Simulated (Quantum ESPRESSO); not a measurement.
Relaxation of cell and atoms of Ir (part 2 of 2)

Ir (P-1, 1 atom in the cell); Kohn-Sham DFT of a periodic cell, PW91, PseudoDojo 0.4.1 SR LDA standard, no spin polarisation (Quantum ESPRESSO 7.5); cutoff 761.92 eV, 8×9×8 k-mesh, fermi-dirac of 0.1 eV. The structure derives from an entry of the Crystallography Open Database.

Geometry of the input (Å; fractional positions):
```
0.0645  1.8374  1.7560
1.9418  0.0774  1.7431
2.1728  2.0554  -0.1536
Ir 0.0000  0.0000  0.0000
```

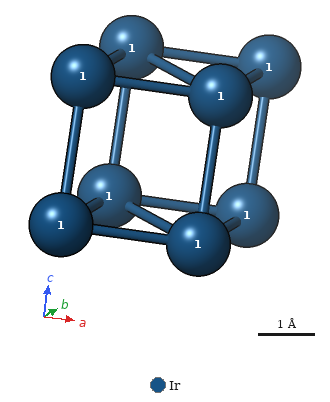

The structure (ball-and-stick view of the cell of the calculation, set on other vectors, seen slightly off an axis; atoms are numbered from 1 in the order of the input). An atom can appear more than once, as a periodic image.

**Log, continued**
```
     Volume is kept fixed: isostatic pressure set to zero
     Energy error            =      1.3E-03 Ry
     Gradient error          =      0.0E+00 Ry/Bohr
     Cell gradient error     =      3.0E+01 kbar

     number of scf cycles    =   4
     number of bfgs steps    =   3

     enthalpy           old  =    -230.4232169325 Ry
     enthalpy           new  =    -230.4244975000 Ry

     CASE: enthalpy          _new < enthalpy          _old

     new trust radius        =       0.0137704928 bohr
     new conv_thr            =            2.0E-12 Ry

     new unit-cell volume =     94.39779 a.u.^3 (    13.98831 Ang^3 )
     density =     22.81790 g/cm^3

CELL_PARAMETERS (angstrom)
   0.008977288   1.920976322   1.904055071
   1.919173920   0.011551549   1.900185078
   1.920723032   1.924086384  -0.005781049

ATOMIC_POSITIONS (crystal)
Ir               0.0000000000        0.0000000000        0.0000000000

     NEW-OLD atomic charge density approx. for the potential
     New effective cutoffs (rho, wfc):  281.84   70.81

     Self-consistent Calculation

     iteration #  1     ecut=    56.00 Ry     beta= 0.50
     Davidson diagonalization with overlap
     ethr =  1.00E-06,  avg # of iterations =  5.4

     Threshold (ethr) on eigenvalues was too large:
     Diagonalizing with lowered threshold

     Davidson diagonalization with overlap
     ethr =  1.30E-08,  avg # of iterations =  2.0

     total energy              =    -230.42462118 Ry
     estimated scf accuracy    <       0.00000229 Ry

     iteration #  2     ecut=    56.00 Ry     beta= 0.50
     Davidson diagonalization with overlap
     ethr =  1.35E-08,  avg # of iterations =  1.0

     total energy              =    -230.42462129 Ry
     estimated scf accuracy    <       0.00000037 Ry

     iteration #  3     ecut=    56.00 Ry     beta= 0.50
     Davidson diagonalization with overlap
     ethr =  2.17E-09,  avg # of iterations =  1.0

     total energy              =    -230.42462131 Ry
     estimated scf accuracy    <       0.00000001 Ry

     iteration #  4     ecut=    56.00 Ry     beta= 0.50
     Davidson diagonalization with overlap
     ethr =  8.38E-11,  avg # of iterations =  1.1

     total energy              =    -230.42462131 Ry
     estimated scf accuracy    <          1.7E-10 Ry

     iteration #  5     ecut=    56.00 Ry     beta= 0.50
     Davidson diagonalization with overlap
     ethr =  1.01E-12,  avg # of iterations =  2.1

     total energy              =    -230.42462131 Ry
     estimated scf accuracy    <          2.5E-11 Ry

     iteration #  6     ecut=    56.00 Ry     beta= 0.50
     Davidson diagonalization with overlap
     ethr =  1.49E-13,  avg # of iterations =  2.0

     End of self-consistent calculation

     Number of k-points >= 100: set verbosity='high' to print the bands.

     the Fermi energy is    26.1219 ev

!    total energy              =    -230.42462131 Ry
     estimated scf accuracy    <          2.7E-13 Ry
     smearing contrib. (-TS)   =      -0.00303473 Ry
     internal energy E=F+TS    =    -230.42158658 Ry

     The total energy is F=E-TS. E is the sum of the following terms:
     one-electron contribution =     -33.17928494 Ry
     hartree contribution      =      29.26729591 Ry
     xc contribution           =     -43.18760431 Ry
     ewald contribution        =    -183.32199324 Ry

     convergence has been achieved in   6 iterations

     Forces acting on atoms (cartesian axes, Ry/au):

     atom    1 type  1   force =     0.00000000    0.00000000    0.00000000

     Total force =     0.000000     Total SCF correction =     0.000000

     Computing stress (Cartesian axis) and pressure

          total   stress  (Ry/bohr**3)                   (kbar)     P=      114.69
   0.00077464   0.00001224   0.00001606          113.95        1.80        2.36
   0.00001224   0.00074976  -0.00000591            1.80      110.29       -0.87
   0.00001606  -0.00000591   0.00081461            2.36       -0.87      119.83

     Volume is kept fixed: isostatic pressure set to zero
     Energy error            =      1.2E-04 Ry
     Gradient error          =      0.0E+00 Ry/Bohr
     Cell gradient error     =      5.1E+00 kbar

     number of scf cycles    =   5
     number of bfgs steps    =   4

     enthalpy           old  =    -230.4244975000 Ry
     enthalpy           new  =    -230.4246213090 Ry

     CASE: enthalpy          _new < enthalpy          _old

     new trust radius        =       0.0022871668 bohr
     new conv_thr            =            2.0E-12 Ry

     new unit-cell volume =     94.39779 a.u.^3 (    13.98831 Ang^3 )
     density =     22.81790 g/cm^3

CELL_PARAMETERS (angstrom)
   0.010130492   1.919038415   1.905696758
   1.919347938   0.011718831   1.902826070
   1.920711164   1.922895860  -0.005767161

ATOMIC_POSITIONS (crystal)
Ir               0.0000000000        0.0000000000        0.0000000000

     NEW-OLD atomic charge density approx. for the potential
     New effective cutoffs (rho, wfc):  281.95   70.83

     Self-consistent Calculation

     iteration #  1     ecut=    56.00 Ry     beta= 0.50
     Davidson diagonalization with overlap
     ethr =  1.00E-06,  avg # of iterations =  3.0

     Threshold (ethr) on eigenvalues was too large:
     Diagonalizing with lowered threshold

     Davidson diagonalization with overlap
     ethr =  3.22E-10,  avg # of iterations =  3.1

     total energy              =    -230.42462565 Ry
     estimated scf accuracy    <       0.00000009 Ry

     iteration #  2     ecut=    56.00 Ry     beta= 0.50
     Davidson diagonalization with overlap
     ethr =  5.03E-10,  avg # of iterations =  1.0

     total energy              =    -230.42462566 Ry
     estimated scf accuracy    <          9.7E-09 Ry

     iteration #  3     ecut=    56.00 Ry     beta= 0.50
     Davidson diagonalization with overlap
     ethr =  5.73E-11,  avg # of iterations =  1.0

     total energy              =    -230.42462566 Ry
     estimated scf accuracy    <          6.4E-10 Ry

     iteration #  4     ecut=    56.00 Ry     beta= 0.50
     Davidson diagonalization with overlap
     ethr =  3.79E-12,  avg # of iterations =  1.2

     total energy              =    -230.42462566 Ry
     estimated scf accuracy    <          4.8E-12 Ry

     iteration #  5     ecut=    56.00 Ry     beta= 0.50
     Davidson diagonalization with overlap
     ethr =  1.00E-13,  avg # of iterations =  1.9

     End of self-consistent calculation

     Number of k-points >= 100: set verbosity='high' to print the bands.

     the Fermi energy is    26.1221 ev

!    total energy              =    -230.42462566 Ry
     estimated scf accuracy    <          3.6E-13 Ry
     smearing contrib. (-TS)   =      -0.00303128 Ry
     internal energy E=F+TS    =    -230.42159438 Ry

     The total energy is F=E-TS. E is the sum of the following terms:
     one-electron contribution =     -33.17935263 Ry
     hartree contribution      =      29.26729267 Ry
     xc contribution           =     -43.18759619 Ry
     ewald contribution        =    -183.32193823 Ry

     convergence has been achieved in   5 iterations

     Forces acting on atoms (cartesian axes, Ry/au):

     atom    1 type  1   force =     0.00000000    0.00000000    0.00000000

     Total force =     0.000000     Total SCF correction =     0.000000

     Computing stress (Cartesian axis) and pressure

          total   stress  (Ry/bohr**3)                   (kbar)     P=      114.64
   0.00078109   0.00000073   0.00000346          114.90        0.11        0.51
   0.00000073   0.00077508   0.00000190            0.11      114.02        0.28
   0.00000346   0.00000190   0.00078167            0.51        0.28      114.99

     Volume is kept fixed: isostatic pressure set to zero
     Energy error            =      4.4E-06 Ry
     Gradient error          =      0.0E+00 Ry/Bohr
     Cell gradient error     =      6.2E-01 kbar

     number of scf cycles    =   6
     number of bfgs steps    =   5

     enthalpy           old  =    -230.4246213090 Ry
     enthalpy           new  =    -230.4246256604 Ry

     CASE: enthalpy          _new < enthalpy          _old

     new trust radius        =       0.0002578206 bohr
     new conv_thr            =            2.0E-12 Ry

     new unit-cell volume =     94.39779 a.u.^3 (    13.98831 Ang^3 )
     density =     22.81790 g/cm^3

CELL_PARAMETERS (angstrom)
   0.010322660   1.918868750   1.905932155
   1.919573975   0.011805409   1.903163968
   1.920846455   1.922664736  -0.005511691

ATOMIC_POSITIONS (crystal)
Ir               0.0000000000        0.0000000000        0.0000000000

     NEW-OLD atomic charge density approx. for the potential
     New effective cutoffs (rho, wfc):  281.98   70.84

     Self-consistent Calculation

     iteration #  1     ecut=    56.00 Ry     beta= 0.50
     Davidson diagonalization with overlap
     ethr =  1.00E-06,  avg # of iterations =  1.1

     Threshold (ethr) on eigenvalues was too large:
     Diagonalizing with lowered threshold

     Davidson diagonalization with overlap
     ethr =  4.31E-11,  avg # of iterations =  4.5

     total energy              =    -230.42462574 Ry
     estimated scf accuracy    <          2.1E-09 Ry

     iteration #  2     ecut=    56.00 Ry     beta= 0.50
     Davidson diagonalization with overlap
     ethr =  1.21E-11,  avg # of iterations =  1.0

     total energy              =    -230.42462574 Ry
     estimated scf accuracy    <          2.3E-10 Ry

     iteration #  3     ecut=    56.00 Ry     beta= 0.50
     Davidson diagonalization with overlap
     ethr =  1.37E-12,  avg # of iterations =  1.0

     total energy              =    -230.42462574 Ry
     estimated scf accuracy    <          1.3E-11 Ry

     iteration #  4     ecut=    56.00 Ry     beta= 0.50
     Davidson diagonalization with overlap
     ethr =  1.00E-13,  avg # of iterations =  1.1

     End of self-consistent calculation

     Number of k-points >= 100: set verbosity='high' to print the bands.

     the Fermi energy is    26.1222 ev

!    total energy              =    -230.42462574 Ry
     estimated scf accuracy    <          1.3E-13 Ry
     smearing contrib. (-TS)   =      -0.00303024 Ry
     internal energy E=F+TS    =    -230.42159551 Ry

     The total energy is F=E-TS. E is the sum of the following terms:
     one-electron contribution =     -33.17936717 Ry
     hartree contribution      =      29.26729342 Ry
     xc contribution           =     -43.18759490 Ry
     ewald contribution        =    -183.32192685 Ry

     convergence has been achieved in   4 iterations

     Forces acting on atoms (cartesian axes, Ry/au):

     atom    1 type  1   force =     0.00000000    0.00000000    0.00000000

     Total force =     0.000000     Total SCF correction =     0.000000

     Computing stress (Cartesian axis) and pressure

          total   stress  (Ry/bohr**3)                   (kbar)     P=      114.62
   0.00077969  -0.00000007   0.00000019          114.70       -0.01        0.03
  -0.00000007   0.00077880   0.00000036           -0.01      114.57        0.05
   0.00000019   0.00000036   0.00077910            0.03        0.05      114.61

     Volume is kept fixed: isostatic pressure set to zero
     Energy error            =      8.0E-08 Ry
     Gradient error          =      0.0E+00 Ry/Bohr
     Cell gradient error     =      7.2E-02 kbar

     bfgs converged in   7 scf cycles and   6 bfgs steps
     (criteria: energy <  1.0E-05 Ry, force <  4.0E-04 Ry/Bohr, cell <  3.0E-01 kbar)

     End of BFGS Geometry Optimization

     Final enthalpy           =    -230.4246257402 Ry

     File ./tmp/pwscf.bfgs deleted, as requested
Begin final coordinates
     new unit-cell volume =     94.39779 a.u.^3 (    13.98831 Ang^3 )
     density =     22.81790 g/cm^3

CELL_PARAMETERS (angstrom)
   0.010322660   1.918868750   1.905932155
   1.919573975   0.011805409   1.903163968
   1.920846455   1.922664736  -0.005511691

ATOMIC_POSITIONS (crystal)
Ir               0.0000000000        0.0000000000        0.0000000000
End final coordinates

     Final scf calculation at the relaxed structure.
     The G-vectors are recalculated for the final unit cell
     Results may differ from those at the preceding step.

     G-vector sticks info
     --------------------
     sticks:   dense  smooth     PW     G-vecs:    dense   smooth      PW
     Sum         401     401    139                 5275     5275    1087

     Using Slab Decomposition

     bravais-lattice index     =            0
     lattice parameter (alat)  =       4.8044  a.u.
     unit-cell volume          =      94.3978 (a.u.)^3
     number of atoms/cell      =            1
     number of atomic types    =            1
     number of electrons       =        17.00
     number of Kohn-Sham states=           15
     kinetic-energy cutoff     =      56.0000  Ry
     charge density cutoff     =     224.0000  Ry
     scf convergence threshold =      2.0E-12
     mixing beta               =       0.5000
     number of iterations used =            8  plain     mixing
     press convergence thresh. =      3.0E-01
     Exchange-correlation= PW91
                           (   1   4   2   2   0   0   0)

     celldm(1)=   4.804418  celldm(2)=   0.000000  celldm(3)=   0.000000
     celldm(4)=   0.000000  celldm(5)=   0.000000  celldm(6)=   0.000000

     crystal axes: (cart. coord. in units of alat)
               a(1) = (   0.004060   0.754750   0.749662 )
               a(2) = (   0.755028   0.004643   0.748573 )
               a(3) = (   0.755528   0.756243  -0.002168 )

     reciprocal axes: (cart. coord. in units 2 pi/alat)
               b(1) = ( -0.665065  0.666347  0.666666 )
               b(2) = (  0.667943 -0.665401  0.666300 )
               b(3) = (  0.659651  0.661379 -0.669441 )

     PseudoPot. # 1 for Ir read from file:
     Ir.upf
     Pseudo is Norm-conserving + core correction, Zval = 17.0
     Generated using ONCVPSP code by D. R. Hamann
     Using radial grid of 1296 points,  8 beta functions with:
                l(1) =   0
                l(2) =   0
                l(3) =   1
                l(4) =   1
                l(5) =   2
                l(6) =   2
                l(7) =   3
                l(8) =   3

     atomic species   valence    mass     pseudopotential
     Ir               17.00   192.21700     Ir( 1.00)

      2 Sym. Ops., with inversion, found

   Cartesian axes

     site n.     atom                  positions (alat units)
         1        Ir     tau(   1) = (   0.0000000   0.0000000   0.0000000  )

     number of k points=   290  Fermi-Dirac smearing, width (Ry)=  0.0073

     Number of k-points >= 100: set verbosity='high' to print them.

     Dense  grid:     5275 G-vectors     FFT dimensions: (  25,  25,  25)

     Initial potential from superposition of free atoms

     starting charge      16.9999, renormalised to      17.0000
     Starting wfcs are   10 randomized atomic wfcs +    5 random wfcs

     Self-consistent Calculation

     iteration #  1     ecut=    56.00 Ry     beta= 0.50
     Davidson diagonalization with overlap
     c_bands:  1 eigenvalues not converged
     c_bands:  1 eigenvalues not converged
     c_bands:  1 eigenvalues not converged
     c_bands:  1 eigenvalues not converged
     c_bands:  1 eigenvalues not converged
     c_bands:  1 eigenvalues not converged
     c_bands:  1 eigenvalues not converged
     c_bands:  1 eigenvalues not converged
     c_bands:  1 eigenvalues not converged
     c_bands:  1 eigenvalues not converged
     c_bands:  1 eigenvalues not converged
     ethr =  1.00E-06,  avg # of iterations = 12.8

     total energy              =    -230.42436672 Ry
     estimated scf accuracy    <       0.00824489 Ry

     iteration #  2     ecut=    56.00 Ry     beta= 0.50
     Davidson diagonalization with overlap
     ethr =  4.85E-05,  avg # of iterations =  1.7

     total energy              =    -230.42548618 Ry
     estimated scf accuracy    <       0.00066477 Ry

     iteration #  3     ecut=    56.00 Ry     beta= 0.50
     Davidson diagonalization with overlap
     ethr =  3.91E-06,  avg # of iterations =  1.1

     total energy              =    -230.42552014 Ry
     estimated scf accuracy    <       0.00012998 Ry

     iteration #  4     ecut=    56.00 Ry     beta= 0.50
     Davidson diagonalization with overlap
     ethr =  7.65E-07,  avg # of iterations =  1.0

     total energy              =    -230.42552384 Ry
     estimated scf accuracy    <       0.00000059 Ry

     iteration #  5     ecut=    56.00 Ry     beta= 0.50
     Davidson diagonalization with overlap
     ethr =  3.46E-09,  avg # of iterations =  2.0

     total energy              =    -230.42552400 Ry
     estimated scf accuracy    <       0.00000004 Ry

     iteration #  6     ecut=    56.00 Ry     beta= 0.50
     Davidson diagonalization with overlap
     ethr =  2.36E-10,  avg # of iterations =  1.7

     total energy              =    -230.42552400 Ry
     estimated scf accuracy    <          1.3E-09 Ry

     iteration #  7     ecut=    56.00 Ry     beta= 0.50
     Davidson diagonalization with overlap
     ethr =  7.36E-12,  avg # of iterations =  1.9

     total energy              =    -230.42552400 Ry
     estimated scf accuracy    <          5.5E-11 Ry

     iteration #  8     ecut=    56.00 Ry     beta= 0.50
     Davidson diagonalization with overlap
     ethr =  3.21E-13,  avg # of iterations =  1.7

     End of self-consistent calculation

     Number of k-points >= 100: set verbosity='high' to print the bands.

     the Fermi energy is    26.1225 ev

!    total energy              =    -230.42552400 Ry
     estimated scf accuracy    <          1.1E-12 Ry
     smearing contrib. (-TS)   =      -0.00303006 Ry
     internal energy E=F+TS    =    -230.42249394 Ry

     The total energy is F=E-TS. E is the sum of the following terms:
     one-electron contribution =     -33.18083647 Ry
     hartree contribution      =      29.26808781 Ry
     xc contribution           =     -43.18781859 Ry
     ewald contribution        =    -183.32192669 Ry

     convergence has been achieved in   8 iterations

     Forces acting on atoms (cartesian axes, Ry/au):

     atom    1 type  1   force =     0.00000000    0.00000000    0.00000000

     Total force =     0.000000     Total SCF correction =     0.000000

     Computing stress (Cartesian axis) and pressure

          total   stress  (Ry/bohr**3)                   (kbar)     P=      124.23
   0.00079146  -0.00006120   0.00003572          116.43       -9.00        5.25
  -0.00006120   0.00084957   0.00004214           -9.00      124.98        6.20
   0.00003572   0.00004214   0.00089252            5.25        6.20      131.29

=------------------------------------------------------------------------------=
   JOB DONE.
=------------------------------------------------------------------------------=
```

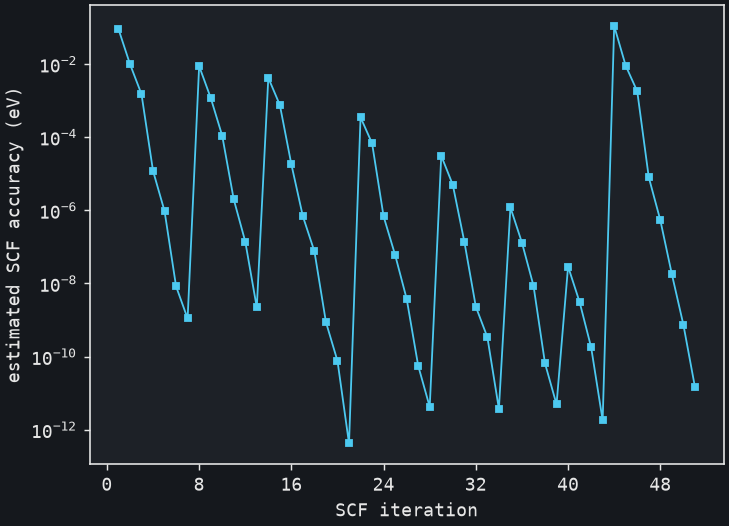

Convergence of the self-consistent field: estimated SCF accuracy against the iteration. The field takes 51 iterations in all.

**Results in brief**

- outcome: converged
- space group (tolerance 0.01 Å): P-1 (2) → Immm (71)
- electrons treated: 17
- free energy: −3135.0990 eV
- Fermi energy: 26.122 eV
- gap on the k-point mesh: none (metallic)
- pressure: 12.42 GPa
- final volume: 13.99 Å³
- largest force (length of the vector) at the end: under 0.001 eV/Å
- final cell: a = 2.705 Å, b = 2.703 Å, c = 2.718 Å, α = 59.76°, β = 59.79°, γ = 59.87°
- hardware: 1 thread of AMD EPYC (Zen 4), 16 GiB of memory available, shared host
- wall time: 2.3 min
- peak memory: 0.08 GiB

Settings noted for this run: cell_dofree set to shape. Further notes kept with the run: potentials made for another functional. Points of doubt noted for this run: coarse mesh; potentials made for another functional. Spin–orbit coupling is left out, which matters for Ir. The cell is under a pressure of 12.4 GPa at this level, so it is not at its volume of zero pressure.
